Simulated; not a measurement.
# Run report: BH$_{3}$N, geometry relaxation (part 2 of 3)

The same run, continued: BH$_{3}$N (20 atoms in the cell); DFT PBE, scalar-relativistic, plane waves, PAW, no spin polarisation; cutoff 420 eV, 1×1×8 k-mesh, Gaussian smearing of 0.05 eV. The structure derives from a Materials Project entry. It belongs to a series of runs on one base structure; here: wire along [0 0 1], 8 atoms a period, capped with H.

Geometry of the input (Å; fractional positions):
```
13.5000  0.0000  0.0000
0.0000  13.2000  0.0000
0.0000  0.0000  4.2245
B  0.5000  0.5067  0.9998
B  0.5000  0.3950  0.4998
B  0.4054  0.5626  0.4998
B  0.5946  0.5626  0.4998
N  0.5000  0.5067  0.6252
N  0.5000  0.3950  0.1252
N  0.4054  0.5626  0.1252
N  0.5946  0.5626  0.1252
H  0.4282  0.3526  0.5950
H  0.5718  0.3526  0.5950
H  0.3335  0.5202  0.5950
H  0.4054  0.6474  0.5950
H  0.6665  0.5202  0.5950
H  0.5946  0.6474  0.5950
H  0.4384  0.3586  0.0436
H  0.5616  0.3586  0.0436
H  0.3438  0.5262  0.0436
H  0.4054  0.6353  0.0436
H  0.6562  0.5262  0.0436
H  0.5946  0.6353  0.0436
```

### The program's output, continued
```
SCF iter   1: F=—  HF=-2358.186025 eV  |F-HF|=—  |Δ(HF+E_count)|=         —  Δρ=1.67e-4  dr2=2.02e-5  ethr=4.25e-7  ⟨swp⟩=8.6  Hψ=2116  notcnv=0  defer=1
preconditioner: auto → Resta (q_TF=auto, 1.690 Å⁻¹)  ε∞=1.4  [insulator: Δε(μ)=4.994 eV  Ē_g=13.967 eV  σ=0.050 eV  W_gap=1.00  n_scr=54 (ndim 8)  ℏωp=8.8 eV  f_vac=0.771  D(μ)=0.00/eV (n_scr^D=0)  ε∞_Penn≈1.4  vacuum switching on, ρ_ref=1.4e-2 e/Å³]
SCF iter   2: F=—  HF=-2358.189737 eV  |F-HF|=—  |Δ(HF+E_count)|=   3.71e-3  Δρ=8.37e-5  dr2=5.22e-6  ethr=4.59e-8  ⟨swp⟩=2.6  Hψ=412  notcnv=0
SCF iter   3: F=—  HF=-2358.191517 eV  |F-HF|=—  |Δ(HF+E_count)|=   1.78e-3  Δρ=2.18e-5  dr2=1.63e-6  ethr=1.19e-8  ⟨swp⟩=3.0  Hψ=424  notcnv=0  defer=17
SCF iter   4: F=—  HF=-2358.191638 eV  |F-HF|=—  |Δ(HF+E_count)|=   1.20e-4  Δρ=2.48e-6  dr2=2.46e-8  ethr=3.69e-9  ⟨swp⟩=2.0  Hψ=334  notcnv=0  defer=20
SCF iter   5: F=—  HF=-2358.191640 eV  |F-HF|=—  |Δ(HF+E_count)|=   2.06e-6  Δρ=1.22e-6  dr2=1.03e-8  ethr=5.60e-11  ⟨swp⟩=2.0  Hψ=283  notcnv=0  defer=29
SCF iter   6: F=—  HF=-2358.191640 eV  |F-HF|=—  |Δ(HF+E_count)|=   4.54e-8  Δρ=2.49e-7  dr2=3.50e-10  ethr=2.34e-11  ⟨swp⟩=2.0  Hψ=244  notcnv=0  defer=29
SCF iter   7: F=-2358.191640 eV  HF=-2358.191640 eV  |F-HF|=5.16e-9  |Δ(HF+E_count)|=   3.85e-8  Δρ=6.47e-8  dr2=2.37e-11  ethr=1.00e-12  ⟨swp⟩=19.0  Hψ=1700  notcnv=0
SCF 7 converged in 7 iterations: F = -2358.191640 eV  dr2 = 2.37e-11
relax step   7: F+E_penalty+E_count = -2358.19163982 eV  Δ(F+E_penalty+E_count) = -2.365e-2 eV  max|allowed force component| = 8.252e-3 eV/Å  Δτ_max = 0.0000 Å  P = +0.026 GPa  Ω = 780.004 Å³  fix = [a, b, alpha, beta, gamma]  reactions: a +0.001, b +0.001 GPa; alpha -0.000 GPa/rad  stress off target by 7.49e-2 GPa on what of the cell is left free  SCF on the basis re-selected at this cell (its energy is not comparable with the rows above)  (7 SCF iters)
basis re-selected at this cell: Δ(F+E_penalty+E_count) = -2.365e-2 eV, ΔP = +0.035 GPa vs the last step (what re-selecting the basis moved, of the pressure what is left beyond the Pulay correction that the steps carried, after the strain that the cell walked since its last selection, with what the two solves' SCF thresholds leave and, on support functions, any second-order correction that the steps lacked; it is no measure of the basis error at this ecutwfc). This SCF's stress stands 7.49e-2 GPa from its target on what of the cell is left free (relax.cell.stress_tol is 3.00e-2 GPa) and its largest allowed force component is 8.25e-3 eV/Å (relax.f_tol is 2.00e-2 eV/Å): not within both, so this SCF does not close the relaxation
Crystal: 20 atoms, lattice volume = 781.159 Å³
Basis set: ecut = 420 eV, 15335 PW (Γ), exchange–correlation on 192×180×60 points (8 copies of the dense FFT grid, shifted against one another)
iter 1 solved again at ethr=3.35e-7 eV; its pass at ethr=3.10e-3 eV (dr2=1.47e-4 eV) is discarded
SCF iter   1: F=—  HF=-2358.191192 eV  |F-HF|=—  |Δ(HF+E_count)|=         —  Δρ=1.79e-4  dr2=1.72e-4  ethr=3.35e-7  ⟨swp⟩=3.0  Hψ=820  notcnv=0
preconditioner: auto → Resta (q_TF=auto, 1.689 Å⁻¹)  ε∞=1.4  [insulator: Δε(μ)=5.007 eV  Ē_g=14.008 eV  σ=0.050 eV  W_gap=1.00  n_scr=54 (ndim 8)  ℏωp=8.8 eV  f_vac=0.771  D(μ)=0.00/eV (n_scr^D=0)  ε∞_Penn≈1.4  vacuum switching on, ρ_ref=1.4e-2 e/Å³]
SCF iter   2: F=—  HF=-2358.191163 eV  |F-HF|=—  |Δ(HF+E_count)|=   2.86e-5  Δρ=8.66e-5  dr2=2.77e-5  ethr=3.35e-7  ⟨swp⟩=2.6  Hψ=324  notcnv=0
SCF iter   3: F=—  HF=-2358.191183 eV  |F-HF|=—  |Δ(HF+E_count)|=   2.01e-5  Δρ=3.34e-5  dr2=6.89e-6  ethr=6.30e-8  ⟨swp⟩=2.0  Hψ=302  notcnv=0
SCF iter   4: F=—  HF=-2358.191148 eV  |F-HF|=—  |Δ(HF+E_count)|=   3.49e-5  Δρ=6.86e-6  dr2=2.13e-7  ethr=1.57e-8  ⟨swp⟩=2.0  Hψ=300  notcnv=0
SCF iter   5: F=—  HF=-2358.191148 eV  |F-HF|=—  |Δ(HF+E_count)|=   9.47e-8  Δρ=2.16e-6  dr2=2.46e-8  ethr=4.83e-10  ⟨swp⟩=2.0  Hψ=320  notcnv=0
SCF iter   6: F=-2358.191148 eV  HF=-2358.191148 eV  |F-HF|=6.57e-10  |Δ(HF+E_count)|=   5.39e-9  Δρ=6.53e-7  dr2=2.40e-9  ethr=3.19e-11  ⟨swp⟩=15.0  Hψ=1518  notcnv=0
SCF 8 converged in 6 iterations: F = -2358.191148 eV  dr2 = 2.40e-9
relax step   8: F+E_penalty+E_count = -2358.19114825 eV  Δ(F+E_penalty+E_count) = +4.916e-4 eV  max|allowed force component| = 1.228e-2 eV/Å  Δτ_max = 0.0017 Å  P = +0.003 GPa  Ω = 781.159 Å³  energy of the carried Pulay correction = -7.668e-4 eV  fix = [a, b, alpha, beta, gamma]  reactions: a +0.003, b +0.003 GPa; alpha -0.000 GPa/rad  (6 SCF iters, dr2 threshold 1.40e-8 eV, accepted)
iter 1 solved again at ethr=4.03e-7 eV; its pass at ethr=3.10e-3 eV (dr2=1.77e-4 eV) is discarded
SCF iter   1: F=—  HF=-2358.191256 eV  |F-HF|=—  |Δ(HF+E_count)|=         —  Δρ=2.24e-5  dr2=1.46e-7  ethr=4.03e-7  ⟨swp⟩=6.6  Hψ=2041  notcnv=0  defer=3
eigensolver tolerance schedule: the retry pair's looser diagonalisation over-reported the residual by 1209.88 of it (diagonalisation noise at 0.19 of the residual, at the tolerance the schedule requests for it); recorded, not acted on — ethr = c·dr2/N_el stays at c = 1.0e-1
preconditioner: auto → Resta (q_TF=auto, 1.689 Å⁻¹)  ε∞=1.4  [insulator: Δε(μ)=5.007 eV  Ē_g=13.989 eV  σ=0.050 eV  W_gap=1.00  n_scr=54 (ndim 8)  ℏωp=8.8 eV  f_vac=0.771  D(μ)=0.00/eV (n_scr^D=0)  ε∞_Penn≈1.4  vacuum switching on, ρ_ref=1.4e-2 e/Å³]
SCF iter   2: F=—  HF=-2358.191817 eV  |F-HF|=—  |Δ(HF+E_count)|=   5.61e-4  Δρ=1.13e-5  dr2=5.35e-8  ethr=3.33e-10  ⟨swp⟩=3.0  Hψ=438  notcnv=0  defer=3
SCF iter   3: F=—  HF=-2358.192053 eV  |F-HF|=—  |Δ(HF+E_count)|=   2.36e-4  Δρ=4.89e-6  dr2=8.48e-9  ethr=1.22e-10  ⟨swp⟩=2.8  Hψ=298  notcnv=0  defer=3
SCF iter   4: F=—  HF=-2358.192154 eV  |F-HF|=—  |Δ(HF+E_count)|=   1.01e-4  Δρ=5.79e-7  dr2=7.42e-10  ethr=1.93e-11  ⟨swp⟩=3.6  Hψ=384  notcnv=0  defer=3
SCF iter   5: F=—  HF=-2358.192158 eV  |F-HF|=—  |Δ(HF+E_count)|=   4.15e-6  Δρ=1.09e-7  dr2=8.45e-11  ethr=1.69e-12  ⟨swp⟩=2.8  Hψ=304  notcnv=0  defer=25
SCF iter   6: F=-2358.192159 eV  HF=-2358.192159 eV  |F-HF|=1.29e-9  |Δ(HF+E_count)|=   2.26e-7  Δρ=5.10e-8  dr2=2.10e-11  ethr=1.00e-12  ⟨swp⟩=21.2  Hψ=1749  notcnv=0
SCF 9 converged in 6 iterations: F = -2358.192159 eV  dr2 = 2.10e-11
relax step   9: F+E_penalty+E_count = -2358.19215865 eV  Δ(F+E_penalty+E_count) = -1.010e-3 eV  max|allowed force component| = 1.220e-2 eV/Å  Δτ_max = 0.0000 Å  P = +0.003 GPa  Ω = 781.159 Å³  fix = [a, b, alpha, beta, gamma]  reactions: a +0.003, b +0.002 GPa; alpha -0.000 GPa/rad  stress off target by 4.89e-3 GPa on what of the cell is left free  SCF on the basis re-selected at this cell (its energy is not comparable with the rows above)  (6 SCF iters)
```

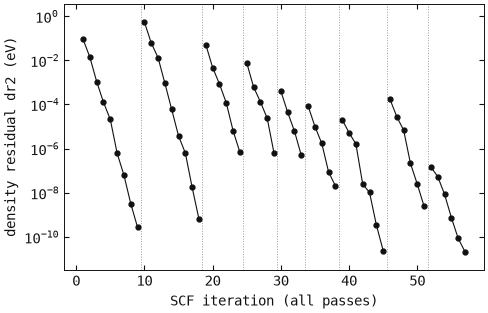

Fig. 1: Convergence of the self-consistent field: density residual dr2 against the SCF iteration. The dotted lines part the SCF passes of the relaxation: geometry steps, rejected trials and re-solves on a re-selected basis. The 9 passes take 4 to 9 iterations each, 57 in all.

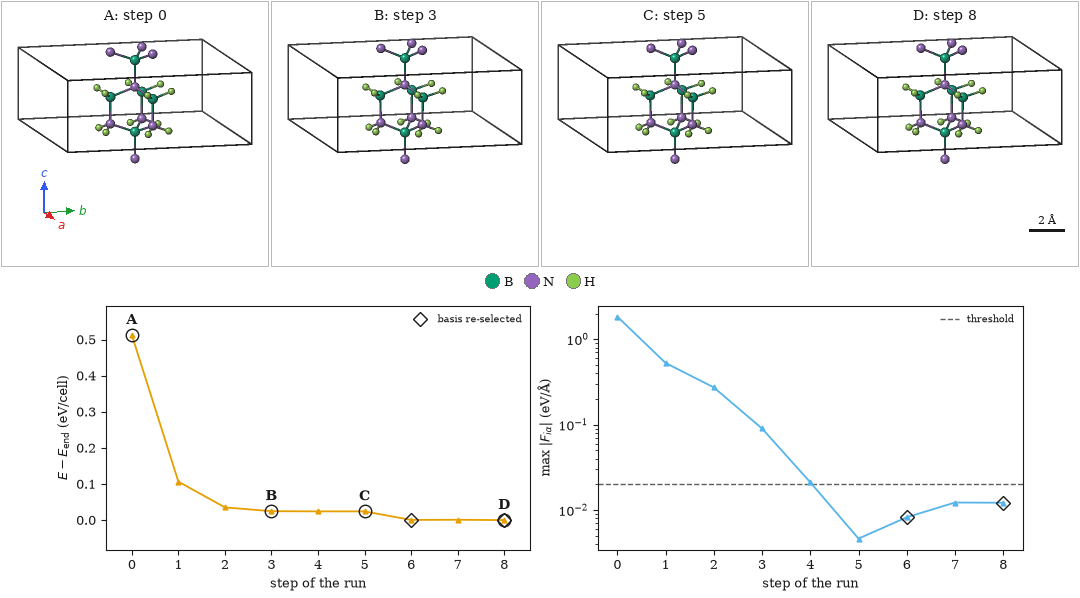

Fig. 2: Frames of the relaxation (ball-and-stick view of the cell of the calculation, with the vacuum cut short, seen slightly off an axis) above the curves, on which the letters mark them (the first geometry is step 0 here and step 1 in the log).

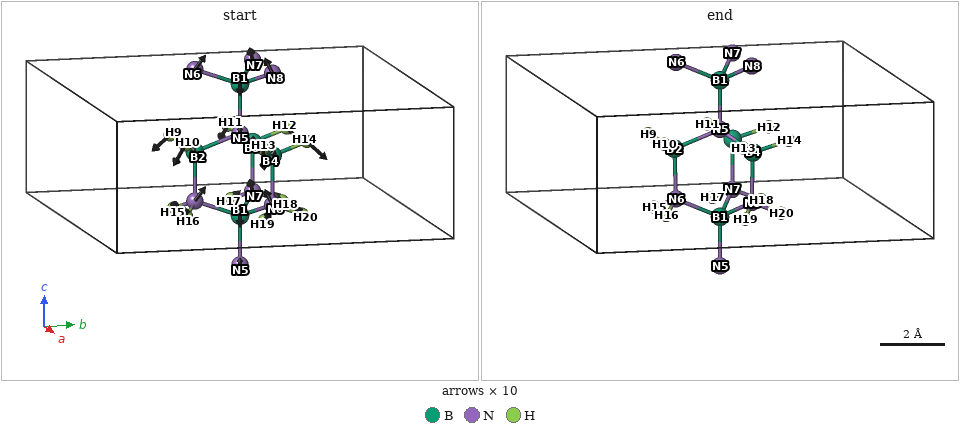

Fig. 3: Before (left) and after (right) the relaxation, at one scale (ball-and-stick view of the cell of the calculation, with the vacuum cut short, seen slightly off an axis). The black arrows give the displacements (without the part carried along by the change of the cell), magnified 10 times. The energy falls by 0.511 eV per cell of the calculation in 6 geometry steps. Largest force component: 1.8 eV/Å at the start, 0.012 eV/Å at the end. The largest moves relative to the cell, 0.088 Å, are those of H9, H10, H11, H12, H13 and H14. Largest moves by element: H 0.088 Å, N 0.060 Å, B 0.041 Å. Along the periodic axis the drawn cell goes c 4.225 → 4.384 Å (+3.8 %). Distances before and after: B2–H10 1.190 → 1.224 Å, B2–N6 1.583 → 1.616 Å, B2–N5 1.567 → 1.587 Å, B1–N5 1.583 → 1.577 Å. Among the angles that change: H15–N6–H16 109.2° → 102.7°, B1–N6–B2 109.8° → 115.6°, N6–B1–N7 109.2° → 104.7°. The energy change given includes the shifts at the re-selections in mid-walk, which come without any move. A last SCF at the same geometry on a re-selected plane-wave basis shifts the energy by −1.0 meV per cell of the calculation. (Atoms are counted from 1 in the order of the input.)

```
basis re-selected at this cell: Δ(F+E_penalty+E_count) = -1.010e-3 eV, ΔP = +0.001 GPa vs the last step (what re-selecting the basis moved, of the pressure what is left beyond the Pulay correction that the steps carried, after the strain that the cell walked since its last selection, with what the two solves' SCF thresholds leave and, on support functions, any second-order correction that the steps lacked; it is no measure of the basis error at this ecutwfc). This SCF's stress stands 4.89e-3 GPa from its target on what of the cell is left free (relax.cell.stress_tol is 3.00e-2 GPa) and its largest allowed force component is 1.22e-2 eV/Å (relax.f_tol is 2.00e-2 eV/Å): within both
WARN: The output density's exchange-correlation potential varies sharply where the density is thin. Do not read a vacuum level from v_tot or v_xc, or from such a field of the output density. On a cell that repeats whose density bears no net charge and no dipole along the vacuum's axis use v_es (v_loc + v_h of the components); under efield.dipole_correction with no amplitude use v_es + v_field, which holds any external_charges[].barrier, or the levels of the report's work_function block, which leave it out; under a non-zero efield.amplitude the vacuum is tilted and has no level; on a cell that repeats and bears such a dipole with no correction it is tilted too, and efield.dipole_correction with no amplitude gives each side of its ramp a level where efield: is served; in a cell that repeats whose density bears a net charge (total_charge, or a fill off its count) it is curved and has none; of a slab under crystal.periodic whose density bears no net charge use v_es, which has a level on each side, short of where the two are joined; of another it falls or rises all the way out and has none; of a slab beside external_charges read slab_vacuum_level instead, which it has where they leave it neutral. The grid or the basis barely resolves most such structure, and the values can differ between equally converged runs; as a rule a tighter scf.convergence.dr2_threshold does not remove it. Where the density itself ripples (under the LDA too) a higher basis.ecutwfc lessens it. The files hold the spikes' plane waves up to the density's cutoff. Files: v_tot_of_output_density and the like, and their columns of v_z.tsv (output.write_potential); v_xc_of_output_density and the like, and their columns of v_comp_z.tsv (output.write_potential_components). Measured: with its Gaussian average of σ = 0.25 Å subtracted twice, the exchange-correlation potential is over 0.1 eV at 90 of the grid points where the equally averaged density (valence and model cores) is under 1e-3 e/Å³, and 0.564 eV at the most among them, at an averaged density of 6.8e-7 e/Å³. The input density's (outcome.potential() and, of a run that writes arrays, v_tot and v_xc) is over 0.1 eV, so measured, at 75 points of its own thin density, 0.350 eV at the most. See output.write_potential in the manual, Limitations
SCF converged after 6 iterations
Free energy (F): -2358.192159 eV
Harris-Foulkes:  -2358.192159 eV  (|F-HF|=1.29e-9)
Internal energy: -2358.192159 eV  (E = F + TS)
E sigma→0 (E₀):  -2358.192159 eV
Fermi energy:    -2.342407 eV
--- Per-component energies (eV) ---
  E_band       = -489.680537
  E_kinetic    = 898.260170
  E_local      = -10549.727694  (includes V_loc(G=0)·N_el)
  E_nonlocal   = 247.700541
  E_hartree    = 4804.946056
  E_xc         = -477.131119
  E_vxc        = -597.428942  (∫ρ·V_xc dr)
  E_paw        = -832.733235  (= ΣΔE_a)
  E_vpaw       = -98.361084  (= ΣTr[D̂ρ^β])
  E_aug_tail   = -0.015743  (compensation charges beyond the density's cutoff)
  E_ewald      = 3550.508865
  E_smearing   = -0.000000  (= −TS)
  E_closure    = -0.000000  (closes the sum)
  Σ components = -2358.192159   (vs F -2358.192159, Δ=0.00e0)
--- Forces (eV/Å), atoms counted from 1 ---
  atom   1  B      0.00000000     0.00023581    -0.01156062
  atom   2  B      0.00000000    -0.00873775    -0.00280193
  atom   3  B     -0.00763150     0.00434644    -0.00281882
  atom   4  B      0.00763150     0.00434644    -0.00281882
  atom   5  N      0.00000000    -0.00012804     0.01220397
  atom   6  N      0.00000000    -0.00139018     0.00156682
  atom   7  N     -0.00112998     0.00064370     0.00171275
  atom   8  N      0.00112998     0.00064370     0.00171275
  atom   9  H      0.00068789     0.00152874     0.00030081
  atom  10  H     -0.00068789     0.00152874     0.00030081
  atom  11  H      0.00163152    -0.00015494     0.00032031
  atom  12  H      0.00096185    -0.00132231     0.00034378
  atom  13  H     -0.00163152    -0.00015494     0.00032031
  atom  14  H     -0.00096185    -0.00132231     0.00034378
  atom  15  H     -0.00241471     0.00059202     0.00018514
  atom  16  H      0.00241471     0.00059202     0.00018514
  atom  17  H     -0.00070027    -0.00239392     0.00015360
  atom  18  H      0.00175699     0.00177008     0.00009681
  atom  19  H      0.00070027    -0.00239392     0.00015360
  atom  20  H     -0.00175699     0.00177008     0.00009681
  max |Σ_I F_I| component: 2.96e-6 eV/Å
--- Stress (GPa, compression-positive) ---
        0.002569       0.000000       0.000000
        0.000000       0.002495       0.000026
        0.000000       0.000027       0.004886
  P = ⅓ Tr σ = 0.0033 GPa (0.033 kbar)
--- Band table (eV; the first three rows and the last of 5) ---
  k-point 0: bands = ["-22.5252", "-21.0761", "-21.0756", "-18.9722", "-12.5690", "-12.3281", "-12.2791", "-12.2788", "-10.8391", "-10.7692", "-10.7689", "-9.3561", "-9.3556", "-9.1235", "-9.1233", "-8.3926", "-6.4639", "-6.4638", "-6.4004", "-4.9187", "-4.9185", "-4.8476", "0.1628", "0.8823", "0.9034", "1.0654", "1.2636", "1.3536", "1.9789", "2.0695", "2.4764", "2.5657", "3.0149", "3.0471", "3.1304", "3.4586", "3.7607", "3.9119", "4.0247", "4.3852", "4.4790", "4.5024"]
  k-point 1: bands = ["-22.4855", "-21.0680", "-21.0675", "-19.0803", "-12.8336", "-12.2529", "-12.2526", "-11.8394", "-11.1080", "-11.1076", "-10.8189", "-9.2146", "-9.2144", "-8.8125", "-8.8122", "-8.5547", "-6.5434", "-6.5433", "-6.3125", "-5.0094", "-5.0091", "-4.9222", "0.2346", "0.9798", "0.9934", "1.1682", "1.3723", "1.4384", "2.0889", "2.1774", "2.5622", "2.6997", "3.1339", "3.1447", "3.2520", "3.5195", "3.8673", "4.0135", "4.1466", "4.1849", "4.4352", "4.5298"]
  k-point 2: bands = ["-22.3817", "-21.0483", "-21.0478", "-19.3410", "-12.9719", "-12.1935", "-12.1932", "-11.6169", "-11.6166", "-11.1973", "-10.7687", "-9.0886", "-9.0885", "-8.7490", "-8.1932", "-8.1930", "-6.6560", "-6.6557", "-6.3041", "-5.2317", "-5.2314", "-5.0991", "0.4155", "1.2422", "1.2459", "1.4699", "1.6805", "1.6930", "2.3930", "2.4904", "2.7905", "3.0340", "3.2800", "3.3017", "3.5552", "3.6210", "3.8510", "4.0365", "4.1792", "4.2334", "4.6491", "4.7502"]
```

Time and hardware: a run of the PBE cell relaxation behind this (20 atoms in its input) took 80 s of wall time on 4 threads of Intel Xeon at 2.7 GHz, with a peak memory of 1.1 GiB. The command was `dft run input.yaml --threads 4 --pin off --max-ram 11264MiB --backend cpu --events-out ev --progress --plain --runs-dir out`. The host was shared, and the program was a development build.
